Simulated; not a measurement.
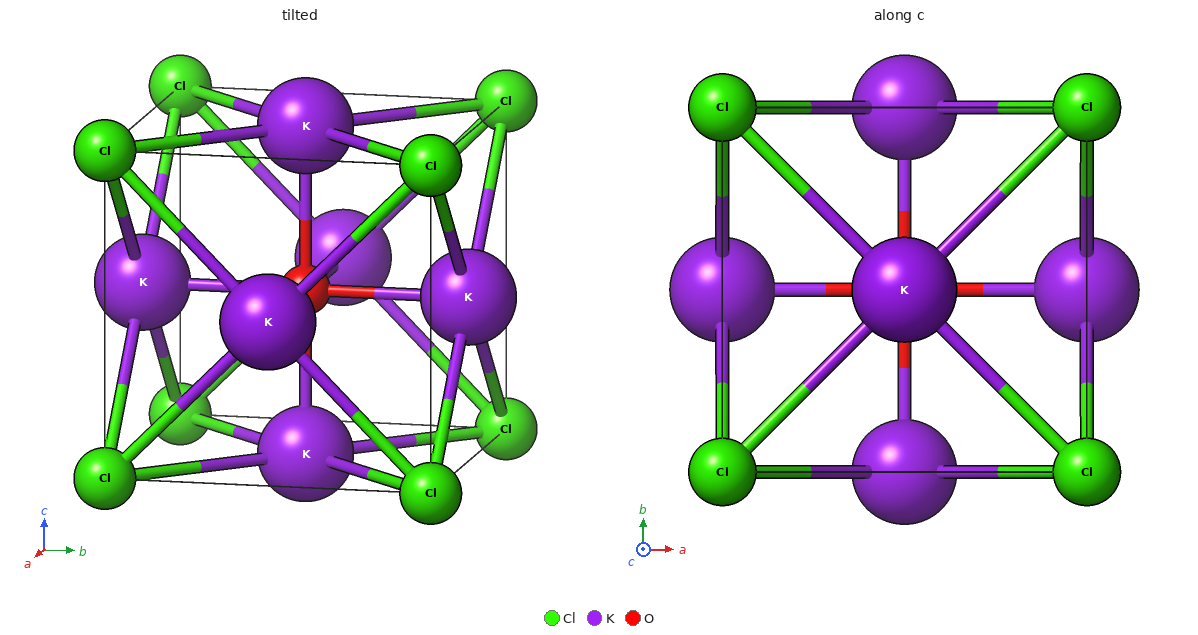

Crystal structure, ball-and-stick style, seen slightly off an axis and along the c axis. The unit cell is drawn as a box.

K$_{3}$ClO, a = 5.138 Å, b = 5.138 Å, c = 5.138 Å, α = 90.00°, β = 90.00°, γ = 90.00°. Within 0.01 Å the space group is Pm-3m (No. 221), primitive cubic: cubic antiperovskite. The initial geometry was a structure listed in the Materials Project. Earlier steps of the study may have refined or changed the cell and positions. An electronic-structure calculation with the program was run on it.

This one geometry was computed with an electronic-structure code (DFT, plane waves, PAW) at six levels of theory: HSE06, PBE, dielectric-dependent PBE0 (fraction 1/eps_inf of PBE), LDA, LC-wPBE and r2SCAN. It was relaxed beforehand with r2SCAN.

> Which level gives the highest pressure at this volume, and what does that say about its equilibrium volume?

Highest: PBE (1.0 GPa), which points to the largest equilibrium volume. Lowest, with the smallest volume: LDA (-1.9 GPa). Levels within 0.5 GPa of each other can't be told apart.

> How does the band gap change with the level of theory?

LDA: a gap of 0.82 eV, direct; PBE: a gap of 1.03 eV, direct; r2SCAN: a gap of 1.43 eV, direct; HSE06: a gap of 2.25 eV, direct; dielectric-dependent PBE0 (fraction 1/eps_inf of PBE): a gap of 3.92 eV, direct; LC-wPBE: a gap of 7.59 eV, direct.

> Collect the results in a table.

| level | cutoff (eV) | k-mesh of the run's cell | gap (eV) | pressure (GPa) |
| --- | --- | --- | --- | --- |
| HSE06 | 420 | 4×4×4 | 2.25 | 0.4 |
| PBE | 420 | 6×6×6 | 1.03 | 1.0 |
| dielectric-dependent PBE0 (fraction 1/eps_inf of PBE) | 420 | 4×4×4 | 3.92 | 0.1 |
| LDA | 420 | 6×6×6 | 0.82 | -1.9 |
| LC-wPBE | 420 | 4×4×4 | 7.59 | 0.3 |
| r2SCAN | 500 | 6×6×6 | 1.43 | 0.0 |

Gaps are taken on the k-mesh, the band path or extra points of each run.

Timing: 6 timed runs behind this (inputs of 5 atoms) took 16 s to 5.5 min of wall time each (median 95 s), on 4 threads of Arm Neoverse N1. Of these: LDA single point, 16 s; PBE band structure, 20 s; r2SCAN single point, 37 s; LC-wPBE single point, 2.6 min; HSE06 single point, 3.1 min. Launch command: `dft run input.yaml --threads 4 --pin off --max-ram 5529MiB --backend cpu --events-out ev --progress --plain --runs-dir out`. The times give a sense of scale, and aren't a controlled comparison. The hosts were shared, and the program was a development build.
